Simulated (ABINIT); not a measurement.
# WS2 in ABINIT: notebook

One slab, WS2, is run at these levels: LDA; tasks: one-shot levels of the hybrid HSE06, effective masses, optical spectrum, phonons at a zone-boundary q, RPA correlation energy.

All numbers are computed with ABINIT 10.8.3 (patched build); they aren't measurements. Logs are shortened: lines on timing, memory, paths and dates and some standing lists are left out, and cuts for length are marked. The log counts tension as positive stress, the text compression.

## 1. Starting point

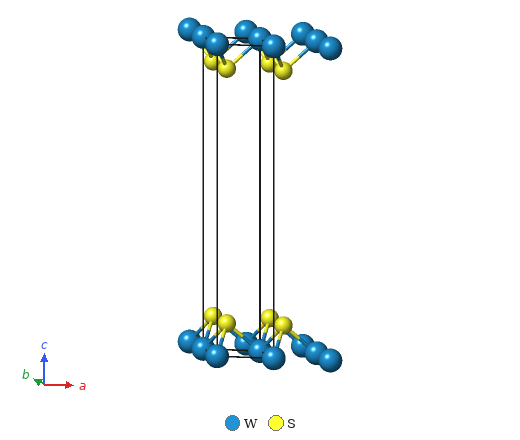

The structure, seen slightly off an axis (tungsten blue, sulfur yellow).

## 2. One-shot levels of the hybrid HSE06, LDA (cell strained at random at fixed volume)

run.abi reads:

```
# Datasets
ndtset 3

# Pseudopotentials
pp_dirpath "./"
pseudos "W.upf, S.upf"

# Structure
structure "poscar:POSCAR"
natom 3
chkprim 0
chksymtnons 0
tolsym 1.0e-6

# Plane-wave basis
ecut 30.0

# k points
kptopt 1
ngkpt 6 6 1
nshiftk 1
shiftk 0.0 0.0 0.0
istwfk *1

# Exchange and correlation
ixc 7

# Bands and occupations
occopt 1

# SCF cycle
nstep 80
diemac 6.0

# Output
iomode 3
prteig 0
prtebands 0

# Dataset 1: ground state
nband1 13
tolvrs1 1.0e-12
prtden1 1
prtwf1 0

# Dataset 2: empty bands at fixed density
iscf2 -2
getden2 1
nband2 25
nbdbuf2 4
tolwfr2 1.0e-12
nstep2 120
prtden2 0

# Dataset 3: self-energy
optdriver3 4
getwfk3 2
nband3 21
ecutsigx3 30.0
ecutwfn3 30.0
symsigma3 1
gwcalctyp3 15
ixc_sigma3 -428
getden3 1
fftgw3 01
gw_qprange3 -17
```

POSCAR reads:

```
WS2
1.0
    3.2032940000      0.0185710000     -0.0236530000
   -1.5855640000      2.7696840000      0.0377910000
   -0.1259420000      0.1596310000     16.7157740000
W S
1 2
Direct
    0.0000000000      0.0000000000      0.0000000000  W
    0.3333333333      0.6666666667      0.0920005100  S
    0.3333333333      0.6666666667      0.9079994900  S
```

Potentials or basis: PseudoDojo NC SR LDA v0.4.1 standard.

On the command line:

```sh
> abinit run.abi > log 2>&1
```

run.abo:

```text
.Version 10.8.3 of ABINIT
 DATASET    1 : space group P1 (#  1); Bravais aP (primitive triclinic)
================================================================================
 Values of the parameters that define the memory need for DATASET  1.
     intxc =       0    ionmov =       0      iscf =       7    lmnmax =       8
     lnmax =       8     mgfft =     160  mpssoang =       4    mqgrid =    7787
     natom =       3  nloc_mem =       1    nspden =       1   nspinor =       1
    nsppol =       1      nsym =       1    n1xccc =    2501    ntypat =       2
    occopt =       1   xclevel =       1
       mpw =        7925          nfft =      144000          nkpt =          20
================================================================================
================================================================================
[... 13 lines left out ...]
 DATASET    3 : space group P1 (#  1); Bravais aP (primitive triclinic)
================================================================================
 Values of the parameters that define the memory need for DATASET  3.
     intxc =       0    ionmov =       0      iscf =       7    lmnmax =       8
     lnmax =       8     mgfft =     160  mpssoang =       4    mqgrid =    7787
     natom =       3  nloc_mem =       1    nspden =       1   nspinor =       1
    nsppol =       1      nsym =       1    n1xccc =    2501    ntypat =       2
    occopt =       1   xclevel =       2
       mpw =        7925          nfft =      144000          nkpt =          20
================================================================================
================================================================================

--------------------------------------------------------------------------------
------------- Echo of variables that govern the present computation ------------
--------------------------------------------------------------------------------
 -outvars: echo values of preprocessed input variables --------
            acell      1.0000000000E+00  1.0000000000E+00  1.0000000000E+00 Bohr
              amu      1.83850000E+02  3.20660000E+01
          chkprim           0
      chksymtnons           0
           diemac      6.00000000E+00
             ecut      3.00000000E+01 Hartree
         ecutsigx1     0.00000000E+00 Hartree
         ecutsigx2     0.00000000E+00 Hartree
         ecutsigx3     3.00000000E+01 Hartree
          ecutwfn1     0.00000000E+00 Hartree
          ecutwfn2     0.00000000E+00 Hartree
          ecutwfn3     3.00000000E+01 Hartree
            fftgw1         21
            fftgw2         21
            fftgw3          1
           getden1          0
           getden2          1
           getden3          1
           getwfk1          0
           getwfk2          0
           getwfk3          2
        gwcalctyp1          0
        gwcalctyp2          0
        gwcalctyp3         15
       gw_qprange1          0
       gw_qprange2          0
       gw_qprange3        -17
             iscf1          7
             iscf2         -2
             iscf3          7
              ixc           7
        ixc_sigma1          1
        ixc_sigma2          1
        ixc_sigma3       -428
           jdtset        1    2    3
         kptrlatt        6    0    0      0    6    0      0    0    1
          kptrlen      3.61879972E+01
            natom           3
            nband1         13
            nband2         25
            nband3         21
          nbandhf          13
           nbdbuf1          0
           nbdbuf2          4
           nbdbuf3          0
           ndtset           3
            ngfft          30      30     160
             nkpt          20
           nkpthf          36
          npwsigx1          0
          npwsigx2          0
          npwsigx3       7911
            nstep1         80
            nstep2        120
            nstep3         80
             nsym           1
           ntypat           2
        optdriver1          0
        optdriver2          0
        optdriver3          4
           prtden1          1
           prtden2          0
           prtden3          1
        prtebands           0
           prteig           0
            prtwf1          0
            prtwf2          1
            prtwf3          1
            rprim      6.0533483608E+00  3.5094103884E-02 -4.4697692056E-02
                      -2.9962817151E+00  5.2339442153E+00  7.1414640024E-02
                      -2.3799588775E-01  3.0165887120E-01  3.1588234843E+01
          spgroup           1
           tolsym      1.00000000E-06
           tolvrs1     1.00000000E-12
           tolvrs2     0.00000000E+00
           tolvrs3     0.00000000E+00
           tolwfr1     0.00000000E+00
           tolwfr2     1.00000000E-12
           tolwfr3     0.00000000E+00
            typat      1  2  2
          usefock1          0
          usefock2          0
          usefock3          1
           xangst      0.0000000000E+00  0.0000000000E+00  0.0000000000E+00
                      -8.6472839005E-04  1.8673324668E+00  1.5551693997E+00
                      -1.0363327193E-01  1.9975912000E+00  1.5195223934E+01
            xcart      0.0000000000E+00  0.0000000000E+00  0.0000000000E+00
                      -1.6340998305E-03  3.5287469483E+00  2.9388442449E+00
                      -1.9583850148E-01  3.7749002795E+00  2.8714811656E+01
             xred      0.0000000000E+00  0.0000000000E+00  0.0000000000E+00
                       3.3333333330E-01  6.6666666670E-01  9.2000510000E-02
[... 307 lines left out ...]
 Incorporated in ABINIT by V. Olevano, G.-M. Rignanese, and M. Torrent.

 Real(R)+Recip(G) space primitive vectors, cartesian coordinates (Bohr,Bohr^-1):
 R(1)=  6.0533484  0.0350941 -0.0446977  G(1)=  0.1646539  0.0942550  0.0003404
 R(2)= -2.9962817  5.2339442  0.0714146  G(2)= -0.0011176  0.1904456 -0.0018271
 R(3)= -0.2379959  0.3016589 31.5882348  G(3)=  0.0002355 -0.0002972  0.0316620
 Unit cell volume ucvol=  1.0039818E+03 bohr^3
 Angles (23,13,12)=  8.86322794E+01  9.08515133E+01  1.19460325E+02 degrees

--- Pseudopotential description ------------------------------------------------
- pspini: atom type   1  psp file is ./W.upf
  74.00000  14.00000  180309                  znucl, zion, pspdat
12 -1012 3 -1 1380                            pspcod,pspxc,lmax,lloc,mmax
     nproj     2     2     2     2

- pspini: atom type   2  psp file is ./S.upf
  16.00000   6.00000  180309                  znucl, zion, pspdat
12 -1012 2 -1 1132                            pspcod,pspxc,lmax,lloc,mmax
     nproj     2     2     2     0

--------------------------------------------------------------------------------

 ==== K-mesh for the wavefunctions ====
 Number of points in the irreducible wedge :    20
 Reduced coordinates and weights :

     1)     0.00000000E+00  0.00000000E+00  0.00000000E+00       0.02778
     2)     1.66666667E-01  0.00000000E+00  0.00000000E+00       0.05556
     3)     3.33333333E-01  0.00000000E+00  0.00000000E+00       0.05556
     4)     5.00000000E-01  0.00000000E+00  0.00000000E+00       0.02778
   [... 16 further points ...]

 Together with  1 symmetry operations and time-reversal symmetry
 yields    36 points in the full Brillouin Zone.

 ==== Q-mesh for screening function ====
 Number of points in the irreducible wedge :    20
 Reduced coordinates and weights :

     1)     0.00000000E+00  0.00000000E+00  0.00000000E+00       0.02778
     2)     1.66666667E-01  0.00000000E+00  0.00000000E+00       0.05556
     3)     3.33333333E-01  0.00000000E+00  0.00000000E+00       0.05556
     4)     5.00000000E-01  0.00000000E+00  0.00000000E+00       0.02778
   [... 16 further points ...]

 Together with  1 symmetry operations and time-reversal symmetry
 yields    36 points in the full Brillouin Zone.

 === Complement Error function cutoff ===

  Cutoff radius .........     9.0909 [Bohr]

 q-points for optical limit:   1
     1)      0.000010    0.000020    0.000030
 Number of electrons calculated from density =   26.0000; Expected =   26.0000
 average of density, n =  0.025897
 r_s =    2.0968
 omega_plasma =   15.5231 [eV]

 rdqps: reading QP wavefunctions of the previous step
        looking for file runi_DS3_QPS
 file not found, 1st iteration initialized with KS eigenelements

 Number of electrons calculated from density =   26.0000; Expected =   26.0000
 average of density, n =  0.025897
 r_s =    2.0968
 omega_plasma =   15.5231 [eV]

--------------------------------------------------------------------------------

 QP results after the unitary transformation in the KS subspace:

  Number of electrons    =   26.0000

  QP Band energy    [Ha] = -1.81272317621858E+01
  QP Hartree energy [Ha] =  2.10228400400074E+02

--------------------------------------------------------------------------------

 === KS Band Gaps ===
  >>>> For spin  1
   Minimum direct gap =   1.6428 [eV], located at k-point      :   0.3333  0.3333  0.0000
   Fundamental gap    =   1.4775 [eV], Top of valence bands at :   0.0000  0.0000  0.0000
                                       Bottom of conduction at :   0.3333  0.3333  0.0000
 SIGMA fundamental parameters:
 Hartree-Fock
 number of plane-waves for SigmaX                 7911
 number of plane-waves for SigmaC and W              1
 number of plane-waves for wavefunctions          7911
 number of bands                                    21
 number of independent spin polarizations            1
 number of spinorial components                      1
 number of k-points in IBZ                          20
 number of q-points in IBZ                          20
 number of symmetry operations                       1
 number of k-points in BZ                           36
 number of q-points in BZ                           36
 number of frequencies for dSigma/dE                 1
 frequency step for dSigma/dE [eV]                0.00
 number of omega for Sigma on real axis              0
 max omega for Sigma on real axis  [eV]           0.00
 zcut for avoiding poles [eV]                     0.10

 matrix elements of self-energy operator (all in [eV])

 Self-Consistent on Energies only

--- !SelfEnergy_ee
iteration_state: {dtset: 3, }
kpoint     : [   0.000,    0.000,    0.000, ]
spin       : 1
KS_gap     :    2.633
QP_gap     :    3.189
Delta_QP_KS:    0.556
data: !SigmaeeData |
     Band     E_DFT   <VxcDFT>   E(N-1)  <Hhartree>   SigX  SigC[E(N-1)]    Z     dSigC/dE  Sig[E(N)]  DeltaE  E(N)_pert E(N)_diago
        1   -74.758   -23.916   -74.758   -69.780    -9.187     0.000     1.000     0.000    -9.187    -4.209   -78.967   -78.967
        2   -38.986   -22.032   -38.986   -34.439    -7.225     0.000     1.000     0.000    -7.225    -2.679   -41.665   -41.665
        3   -38.857   -22.176   -38.857   -34.282    -7.194     0.000     1.000     0.000    -7.194    -2.620   -41.476   -41.476
        4   -38.839   -22.186   -38.839   -34.262    -7.199     0.000     1.000     0.000    -7.199    -2.622   -41.461   -41.461
        5   -15.459   -13.553   -15.459   -12.823    -4.624     0.000     1.000     0.000    -4.624    -1.988   -17.447   -17.447
        6   -13.704   -13.774   -13.704   -11.055    -4.560     0.000     1.000     0.000    -4.560    -1.911   -15.615   -15.615
[... 621 lines left out ...]
       20     7.178   -10.159     7.178     9.145    -1.228     0.000     1.000     0.000    -1.228     0.739     7.917     7.917
       21     8.377    -9.373     8.377    10.214    -1.128     0.000     1.000     0.000    -1.128     0.709     9.086     9.086
...

 New Fermi energy :        1.087242E-02 Ha ,    2.958537E-01 eV
 New Exchange energy :    -2.356399E+00 Ha ,   -6.412089E+01 eV

 === QP Band Gaps ===
  >>>> For spin  1
   Minimum direct gap =   2.1822 [eV], located at k-point      :   0.3333  0.3333  0.0000
   Fundamental gap    =   2.0744 [eV], Top of valence bands at :   0.0000  0.0000  0.0000
                                       Bottom of conduction at :   0.3333  0.3333  0.0000

 writing QP data on file : runo_DS3_QPS

 Convergence of QP corrections
 >>>>> For spin  1 <<<<<

== END DATASET(S) ==============================================================
================================================================================

 -outvars: echo values of variables after computation  --------
            acell      1.0000000000E+00  1.0000000000E+00  1.0000000000E+00 Bohr
           etotal1    -9.8136230904E+01
           etotal3     0.0000000000E+00
            fcart1    -1.9195769080E-03  1.6691119418E-04 -3.2266785001E-04
                       5.4505437810E-03 -5.7053281565E-03 -2.4171299673E-03
                      -3.5309668730E-03  5.5384169624E-03  2.7397978174E-03
            fcart3     0.0000000000E+00  0.0000000000E+00  0.0000000000E+00
                       0.0000000000E+00  0.0000000000E+00  0.0000000000E+00
                       0.0000000000E+00  0.0000000000E+00  0.0000000000E+00
            rprim      6.0533483608E+00  3.5094103884E-02 -4.4697692056E-02
                      -2.9962817151E+00  5.2339442153E+00  7.1414640024E-02
                      -2.3799588775E-01  3.0165887120E-01  3.1588234843E+01
           strten1     9.7369266601E-05  1.0099334907E-04  1.7366723741E-05
                       3.3371200959E-05 -2.6573053432E-05  1.3636987505E-05
           strten3     0.0000000000E+00  0.0000000000E+00  0.0000000000E+00
                       0.0000000000E+00  0.0000000000E+00  0.0000000000E+00
           xangst      0.0000000000E+00  0.0000000000E+00  0.0000000000E+00
                      -8.6472839005E-04  1.8673324668E+00  1.5551693997E+00
                      -1.0363327193E-01  1.9975912000E+00  1.5195223934E+01
             xred      0.0000000000E+00  0.0000000000E+00  0.0000000000E+00
                       3.3333333330E-01  6.6666666670E-01  9.2000510000E-02
                       3.3333333330E-01  6.6666666670E-01  9.0799949000E-01
 Calculation completed.
```

Wall time 11 min (1 thread of Arm Neoverse V1, shared host); peak memory 1.1 GiB.

The run converged, but some of its settings lie outside the range that counts as converged, so its numbers aren't taken as properties of the slab.

Results:

```
Band gap on the k mesh                 : 1.48 eV, indirect (least direct gap 1.64 eV)
Band gap of the one-shot hybrid        : 2.07 eV
Direct band gap of the one-shot hybrid : 2.18 eV
```

Caveat: Libxc's HSE differs a little from that of other programs; this build's HSE levels may be imprecise; spin-orbit coupling is left out, which moves the levels of the heavy elements.

(Part 1 of 3 ends here.)
